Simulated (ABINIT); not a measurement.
Fe₃Ge: hubbard response calculation (part 3 of 3)

Fe₃Ge (P1, 4 atoms in the cell); Kohn-Sham DFT of a periodic cell, LDA, DFT+U, JTH PAW LDA v2.0, spin-polarised (ABINIT 10.8.3); cutoff 598.65 eV, 4×4×4 k-mesh, methfessel-paxton of 0.1 eV, collinear spins. The structure derives from a Materials Project entry.

Geometry of the input (Å; fractional positions):
```
3.6605  0.0000  0.0000
0.0000  3.6605  0.0000
0.0000  0.0000  3.6605
Fe 0.9813  0.5060  0.4942
Fe 0.4813  0.5060  0.9942
Fe 0.5562  0.9821  0.5174
Ge 0.9813  0.0060  0.9942
```

## Log, continued
```
     iter   Etot(hartree)      deltaE(h)  residm     nres2   difmagsph maxmagsph
 ETOT  1  -469.48077696792    -4.695E+02 1.281E-04 2.652E-01 2.139E+00 2.139E+00
 ETOT  2  -469.48648816778    -5.711E-03 1.112E-03 1.061E+01 3.462E-01 2.256E+00
 ETOT  3  -469.48043959396     6.049E-03 1.587E-03 1.448E-02 3.142E-01 2.107E+00
 ETOT  4  -469.48062527375    -1.857E-04 1.361E-04 3.168E-02 1.340E-02 2.112E+00
 ETOT  5  -469.48062549936    -2.256E-07 5.437E-05 2.538E-02 1.376E-02 2.109E+00
 ETOT  6  -469.48061048079     1.502E-05 1.012E-04 7.662E-04 1.368E-02 2.112E+00
 ETOT  7  -469.48061129609    -8.153E-07 3.012E-05 7.601E-04 4.416E-04 2.112E+00
 ETOT  8  -469.48061112065     1.754E-07 8.553E-05 2.041E-04 2.001E-03 2.112E+00
 ETOT  9  -469.48061115847    -3.782E-08 2.745E-05 2.181E-04 1.753E-04 2.112E+00
 ETOT 10  -469.48061117113    -1.266E-08 6.672E-05 1.342E-04 6.340E-04 2.111E+00
 ETOT 11  -469.48061120810    -3.697E-08 2.871E-05 5.625E-05 7.591E-04 2.111E+00
 ETOT 12  -469.48061122397    -1.587E-08 5.121E-05 1.022E-05 1.018E-03 2.111E+00
 ETOT 13  -469.48061122752    -3.555E-09 3.286E-05 5.736E-06 1.883E-04 2.111E+00
 ETOT 14  -469.48061122939    -1.869E-09 4.060E-05 2.263E-06 2.914E-04 2.110E+00
 ETOT 15  -469.48061123007    -6.788E-10 3.607E-05 2.022E-07 3.442E-04 2.110E+00
 ETOT 16  -469.48061123059    -5.170E-10 3.245E-05 3.582E-07 6.640E-05 2.110E+00
 ETOT 17  -469.48061123052     6.605E-11 3.811E-05 8.731E-08 6.769E-05 2.110E+00
 ETOT 18  -469.48061123052    -2.899E-12 2.811E-05 1.198E-08 2.512E-05 2.110E+00
 ETOT 19  -469.48061123055    -3.064E-11 3.957E-05 3.526E-09 6.135E-06 2.110E+00
 ETOT 20  -469.48061123057    -1.444E-11 2.897E-05 2.831E-09 8.180E-06 2.110E+00
 ETOT 21  -469.48061123057    -1.478E-12 4.047E-05 2.268E-10 3.866E-06 2.110E+00

 At SCF step   21       nres2   =  2.27E-10 < tolvrs=  1.00E-09 =>converged.

 Cartesian components of stress tensor (hartree/bohr^3)
  sigma(1 1)=  5.61164436E-04  sigma(3 2)=  3.89617811E-07
  sigma(2 2)=  5.44893664E-04  sigma(3 1)= -6.10984822E-05
  sigma(3 3)=  5.43827240E-04  sigma(2 1)=  2.45222996E-05

--- !ResultsGS
iteration_state: {dtset: 2, }
comment   : Summary of ground state results
lattice_vectors:
- [  6.9173435,   0.0000000,   0.0000000, ]
- [  0.0000000,   6.9173435,   0.0000000, ]
- [  0.0000000,   0.0000000,   6.9173435, ]
lattice_lengths: [   6.91734,    6.91734,    6.91734, ]
lattice_angles: [ 90.000,  90.000,  90.000, ] # degrees, (23, 13, 12)
lattice_volume:   3.3099240E+02
convergence: {deltae: -1.478E-12, res2:  2.268E-10, residm:  4.047E-05, diffor: null, }
etotal    :  -4.69480611E+02
entropy   :   0.00000000E+00
fermie    :   3.76159689E-01
cartesian_stress_tensor: # hartree/bohr^3
- [  5.61164436E-04,   2.45222996E-05,  -6.10984822E-05, ]
- [  2.45222996E-05,   5.44893664E-04,   3.89617811E-07, ]
- [ -6.10984822E-05,   3.89617811E-07,   5.43827240E-04, ]
pressure_GPa:  -1.6180E+01
xred      :
- [  9.8128E-01,   5.0598E-01,   4.9421E-01, Fe]
- [  4.8128E-01,   5.0598E-01,   9.9421E-01, Fe]
- [  5.5617E-01,   9.8207E-01,   5.1737E-01, Fe]
- [  9.8128E-01,   5.9780E-03,   9.9421E-01, Ge]
cartesian_forces: # hartree/bohr
- [  1.50642259E-02,  -6.28302713E-03,  -1.64018398E-04, ]
- [  1.80831558E-03,  -4.51353527E-03,   3.46249967E-03, ]
- [ -3.74761312E-02,   8.95035852E-03,  -1.19432485E-02, ]
- [  2.06035897E-02,   1.84620387E-03,   8.64476727E-03, ]
force_length_stats: {min:   5.96916324E-03, max:   4.03386975E-02, mean:   2.12626238E-02, }
...

 Integrated electronic and magnetization densities in atomic spheres:
 ------------------------------------------------------------------------------------------------------------
 Radius=ratsph(iatom), smearing ratsm=  0.0000. Diff(up-dn)=approximate z local magnetic moment.
    Atom    Radius    up_density   dn_density  Total(up+dn)  Diff(up-dn)
    1 Fe   2.11532     8.265527     6.163934     14.429461     2.101593
    2 Fe   2.11532     8.262380     6.152204     14.414584     2.110176
    3 Fe   2.11532     8.247607     6.226284     14.473891     2.021323
    4 Ge   2.30477     6.199034     6.302139     12.501173    -0.103105
 ------------------------------------------------------------------------------------------------------------
  Sum:                30.974548    24.844560     55.819108     6.129988
 Total magnetization (from the atomic spheres):                6.129988
 Total magnetization (exact up - dn):                          6.174165

 ---------- DFT+U DATA ---------------------------------------------------

 ====== For Atom     1, occupations for correlated orbitals. lpawu =   2

 Atom   1. Occ. for lpawu and for spin  1 =   3.97092
 Atom   1. Occ. for lpawu and for spin  2 =   1.87383
 => On atom   1,  local Mag. for lpawu is       -2.097096

 == Occupation matrix for correlated orbitals:

 Occupation matrix for spin  1
     0.77471    0.00199   -0.00349    0.00011   -0.00205
     0.00199    0.79710    0.00061    0.00123   -0.00012
    -0.00349    0.00061    0.80832   -0.00118   -0.02679
     0.00011    0.00123   -0.00118    0.76397   -0.00082
    -0.00205   -0.00012   -0.02679   -0.00082    0.82682

 Occupation matrix for spin  2
     0.46732   -0.00484    0.00479   -0.00082   -0.00098
    -0.00484    0.25426   -0.00396    0.00226    0.00076
     0.00479   -0.00396    0.39491    0.00422    0.11006
    -0.00082    0.00226    0.00422    0.46623    0.00084
    -0.00098    0.00076    0.11006    0.00084    0.29111

 ====== For Atom     2, occupations for correlated orbitals. lpawu =   2

 Atom   2. Occ. for lpawu and for spin  1 =   3.97911
 Atom   2. Occ. for lpawu and for spin  2 =   1.87305
 => On atom   2,  local Mag. for lpawu is       -2.106060

 == Occupation matrix for correlated orbitals:

 Occupation matrix for spin  1
     0.78906    0.00166   -0.00115    0.00036    0.00098
     0.00166    0.78082    0.00023   -0.00056   -0.00188
    -0.00115    0.00023    0.84452   -0.00009   -0.00229
     0.00036   -0.00056   -0.00009    0.76950   -0.00147
     0.00098   -0.00188   -0.00229   -0.00147    0.79522

 Occupation matrix for spin  2
     0.26651   -0.00321    0.00755    0.00169   -0.00939
    -0.00321    0.46572   -0.00023    0.00137    0.00257
     0.00755   -0.00023    0.21185   -0.00195   -0.00258
     0.00169    0.00137   -0.00195    0.46101    0.00297
    -0.00939    0.00257   -0.00258    0.00297    0.46796

 ====== For Atom     3, occupations for correlated orbitals. lpawu =   2

 Atom   3. Occ. for lpawu and for spin  1 =   3.94863
 Atom   3. Occ. for lpawu and for spin  2 =   1.92702
 => On atom   3,  local Mag. for lpawu is       -2.021612

 == Occupation matrix for correlated orbitals:

 Occupation matrix for spin  1
     0.76675    0.00137   -0.00437   -0.00182    0.00094
     0.00137    0.76408    0.00125   -0.00520   -0.00159
    -0.00437    0.00125    0.80010   -0.00299    0.00969
    -0.00182   -0.00520   -0.00299    0.78379   -0.00517
     0.00094   -0.00159    0.00969   -0.00517    0.83390

 Occupation matrix for spin  2
     0.46529   -0.00873    0.00732    0.00476    0.00251
    -0.00873    0.45781   -0.00105    0.01338    0.00245
     0.00732   -0.00105    0.42150    0.01225   -0.07425
     0.00476    0.01338    0.01225    0.28598    0.01911
     0.00251    0.00245   -0.07425    0.01911    0.29644

 ---------- calculate U, (J) start ----------

 All pawujat  ok and equal to   1
 macro_uj=1 and nspden=2: standard determination of Hubbard U-parameter

*********************************************************************
************************  Linear Response U  ************************

 Info printed for perturbed atom:    1

  Perturbations           Occupations
 --------------- -----------------------------
    alpha [eV]     Unscreened      Screened
 --------------- -----------------------------
   0.0000000000   5.8570904349   5.8570904349
   0.1000000000   5.8108454225   5.8447463952

                    Scalar response functions:
                    Chi0 [eV^-1]:     -1.02767
                    Chi [eV^-1]:      -0.12344

 The scalar U from the two-point regression scheme is   7.12800 eV.
*********************************************************************
*********************************************************************
Note: For more reliable linear regressions of the response
matrices, it is advised that you have more than two points.
See the LRUJ protocol for more information.

 URES      ii    nat       r_max    U(J)[eV]   U_ASA[eV]   U_inf[eV]
 URES       1      3     4.89130     4.65338     3.74386     3.27651
 URES       2     24    11.98120     6.97930     5.61517     4.91422
 URES       3     81    16.22260     5.85267     4.70875     4.12095
 URES       4    192    23.96240     7.46541     6.00627     5.25649

 ---------- calculate U, (J) end --------------

================================================================================

 ----iterations are completed or convergence reached----

 Mean square residual over all n,k,spin=   35.326E-09; max=  40.468E-06
 reduced coordinates (array xred) for    4 atoms
       0.981277560000      0.505978030000      0.494209270000
       0.481277560000      0.505978030000      0.994209270000
       0.556167320000      0.982065920000      0.517372200000
       0.981277560000      0.005978030000      0.994209270000
 rms dE/dt=  9.8475E-02; max dE/dt=  2.5911E-01; dE/dt below (all hartree)
    1      -0.104334483694      0.043494114668      0.001314422029
    2      -0.012638798847      0.031253931725     -0.023771449019
    3       0.259105212756     -0.061880446016      0.082795402698
    4      -0.142652165680     -0.012738568249     -0.059618973970

 cartesian coordinates (angstrom) at end:
    1      3.59196701864433     1.85213284192358     1.80905328982382
    2      1.76171675864433     1.85213284192358     3.63930354982382
    3      2.03585076406701     3.59485281083428     1.89384120713354
    4      3.59196701864433     0.02188258192358     3.63930354982382

 cartesian forces (hartree/bohr) at end:
    1      0.01506422593180    -0.00628302712539    -0.00016401839808
    2      0.00180831558256    -0.00451353526737     0.00346249966752
    3     -0.03747613124543     0.00895035852241    -0.01194324854086
    4      0.02060358973107     0.00184620387035     0.00864476727142
 frms,max,avg= 1.4235882E-02 3.7476131E-02   1.880E-05 -4.663E-06 -2.600E-05 h/b

 cartesian forces (eV/Angstrom) at end:
    1      0.77463364286884    -0.32308624501668    -0.00843416513906
    2      0.09298732596803    -0.23209531523265     0.17804889166071
    3     -1.92710015096079     0.46024594018872    -0.61414653277135
    4      1.05947918212392     0.09493562006061     0.44453180624970
 frms,max,avg= 7.3203849E-01 1.9271002E+00   9.668E-04 -2.398E-04 -1.337E-03 e/A
 length scales=  1.000000000000  1.000000000000  1.000000000000 bohr
              =  0.529177210544  0.529177210544  0.529177210544 angstroms
 Fermi (or HOMO) energy (hartree) =   0.37616   Average Vxc (hartree)=  -0.46099
 Magnetization (Bohr magneton)=  6.17416271E+00
 Total spin up =  3.40870814E+01   Total spin down =  2.79129186E+01
 Eigenvalues (hartree) for nkpt=  36  k points, SPIN UP:
 kpt#   1, nband= 40, wtk=  0.01563, kpt=  0.0000  0.0000  0.0000 (reduced coord)
  -2.83861   -2.83413   -2.83150   -1.60859   -1.60793   -1.60619   -1.60207   -1.60117
  -1.60020   -1.59798   -1.59702   -1.59446   -0.53136   -0.53122   -0.53117   -0.53115
  -0.53093   -0.06741    0.18022    0.22347    0.22709    0.23488    0.23746    0.23854
   0.29557    0.30580    0.31072    0.32082    0.32636    0.33866    0.34351    0.34877
   0.36803    0.37123    0.37202    0.37846    0.48718    0.61866    0.62458    0.72833
      occupation numbers for kpt#   1
   1.00000    1.00000    1.00000    1.00000    1.00000    1.00000    1.00000    1.00000
   1.00000    1.00000    1.00000    1.00000    1.00000    1.00000    1.00000    1.00000
   1.00000    1.00000    1.00000    1.00000    1.00000    1.00000    1.00000    1.00000
   1.00000    1.00000    1.00000    1.00000    1.00000    1.00000    1.00000    1.00000
   1.00380    1.03364    1.03378    0.06879    0.00000    0.00000    0.00000    0.00000
 prteigrs : prtvol=0 or 1, do not print more k-points.

 Eigenvalues (hartree) for nkpt=  36  k points, SPIN DOWN:
 kpt#   1, nband= 40, wtk=  0.01563, kpt=  0.0000  0.0000  0.0000 (reduced coord)
  -2.75267   -2.74885   -2.74751   -1.52673   -1.52536   -1.52362   -1.52102   -1.51957
  -1.51870   -1.51471   -1.51266   -1.51253   -0.53213   -0.53194   -0.53186   -0.53182
  -0.53163   -0.06270    0.22388    0.26768    0.27275    0.28953    0.29201    0.29342
   0.33352    0.34048    0.34200    0.37983    0.38347    0.38897    0.41724    0.42416
   0.43879    0.44017    0.44331    0.44446    0.52364    0.65732    0.66304    0.73662
      occupation numbers for kpt#   1
   1.00000    1.00000    1.00000    1.00000    1.00000    1.00000    1.00000    1.00000
   1.00000    1.00000    1.00000    1.00000    1.00000    1.00000    1.00000    1.00000
   1.00000    1.00000    1.00000    1.00000    1.00000    1.00000    1.00000    1.00000
   1.00000    1.00000    1.00000   -0.02495   -0.00825   -0.00000    0.00000    0.00000
   0.00000    0.00000    0.00000    0.00000    0.00000    0.00000    0.00000    0.00000
 prteigrs : prtvol=0 or 1, do not print more k-points.

--- !EnergyTerms
iteration_state     : {dtset: 2, }
comment             : Components of total free energy in Hartree
kinetic             :  4.36645198043748E+01
hartree             :  8.89648006485180E+01
xc                  : -1.26185250045647E+01
Ewald energy        : -3.17525269695867E+02
psp_core            :  2.07395772201337E+01
local_psp           : -2.56544051974763E+02
PAW spherical_terms : -3.61832105173301E+01
internal            : -4.69502159519498E+02
'-kT*entropy'       :  6.99641411078526E-05
total_energy        : -4.69502089555357E+02
total_energy_eV     : -1.27758027021860E+04
...

--- !EnergyTermsDC
iteration_state     : {dtset: 2, }
comment             : '"Double-counting" decomposition of free energy'
band_energy         : -4.27807739644263E+01
Ewald energy        : -3.17525269695867E+02
psp_core            :  2.07395772201337E+01
xc_dc               : -8.51683448568041E+01
PAW spherical_terms : -4.47458698977480E+01
internal            : -4.69480681194712E+02
'-kT*entropy'       :  6.99641411078526E-05
total_energy_dc     : -4.69480611230571E+02
total_energy_dc_eV  : -1.27752182471943E+04
...

--- !EnergyTermsWithPAWCore
iteration_state     : {dtset: 2, }
comment             : 'Components of total free energy, including PAW core contributions'
Total energy        : -5.90777511697678E+03
Total energy DC     : -5.90775363865199E+03
Total energy (eV)   : -1.60758750562451E+05
Total energy DC (eV): -1.60758166107459E+05
...

 Cartesian components of stress tensor (hartree/bohr^3)
  sigma(1 1)=  5.61164436E-04  sigma(3 2)=  3.89617811E-07
  sigma(2 2)=  5.44893664E-04  sigma(3 1)= -6.10984822E-05
  sigma(3 3)=  5.43827240E-04  sigma(2 1)=  2.45222996E-05

-Cartesian components of stress tensor (GPa)         [Pressure= -1.6180E+01 GPa]
- sigma(1 1)=  1.65100277E+01  sigma(3 2)=  1.14629518E-02
- sigma(2 2)=  1.60313251E+01  sigma(3 1)= -1.79757941E+00
- sigma(3 3)=  1.59999498E+01  sigma(2 1)=  7.21470964E-01

== END DATASET(S) ==============================================================
================================================================================

 -outvars: echo values of variables after computation  --------
            acell      1.0000000000E+00  1.0000000000E+00  1.0000000000E+00 Bohr
           etotal1    -4.6952366004E+02
           etotal2    -4.6948061123E+02
            fcart1     1.4783428455E-02 -6.1665720554E-03 -1.8280574119E-04
                       1.7892653885E-03 -4.4995465485E-03  3.4662568294E-03
                      -3.7236495392E-02  8.8181441599E-03 -1.1936260508E-02
                       2.0663801548E-02  1.8479744439E-03  8.6528094198E-03
            fcart2     1.5064225932E-02 -6.2830271254E-03 -1.6401839808E-04
                       1.8083155826E-03 -4.5135352674E-03  3.4624996675E-03
                      -3.7476131245E-02  8.9503585224E-03 -1.1943248541E-02
                       2.0603589731E-02  1.8462038704E-03  8.6447672714E-03
            rprim      6.9173434665E+00  0.0000000000E+00  0.0000000000E+00
                       0.0000000000E+00  6.9173434665E+00  0.0000000000E+00
                       0.0000000000E+00  0.0000000000E+00  6.9173434665E+00
           strten1     5.6225462476E-04  5.5549696445E-04  5.5288982983E-04
                       4.8539230119E-07 -6.1262900456E-05  2.3455904187E-05
           strten2     5.6116443618E-04  5.4489366384E-04  5.4382724035E-04
                       3.8961781101E-07 -6.1098482221E-05  2.4522299631E-05
           xangst      3.5919670186E+00  1.8521328419E+00  1.8090532898E+00
                       1.7617167586E+00  1.8521328419E+00  3.6393035498E+00
                       2.0358507641E+00  3.5948528108E+00  1.8938412071E+00
                       3.5919670186E+00  2.1882581924E-02  3.6393035498E+00
             xred      9.8127756000E-01  5.0597803000E-01  4.9420927000E-01
                       4.8127756000E-01  5.0597803000E-01  9.9420927000E-01
                       5.5616732000E-01  9.8206592000E-01  5.1737220000E-01
                       9.8127756000E-01  5.9780300000E-03  9.9420927000E-01
 Calculation completed.
```

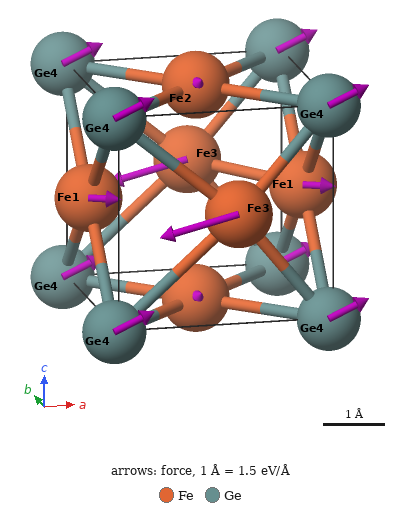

Figure 1. Forces on the atoms as pink arrows (ball-and-stick view of the cell of the calculation, seen slightly off an axis; atoms are numbered from 1 in the order of the input). The largest act on Fe3 (2.07 eV/Å); Ge4 (1.15 eV/Å); Fe1 (0.83 eV/Å). The geometry is not a stationary point of this energy.

Run time: the ABINIT run behind this (4 atoms in its input) took 16 min of wall time on one thread of Arm Neoverse V1. The host was shared, so the time is rough.
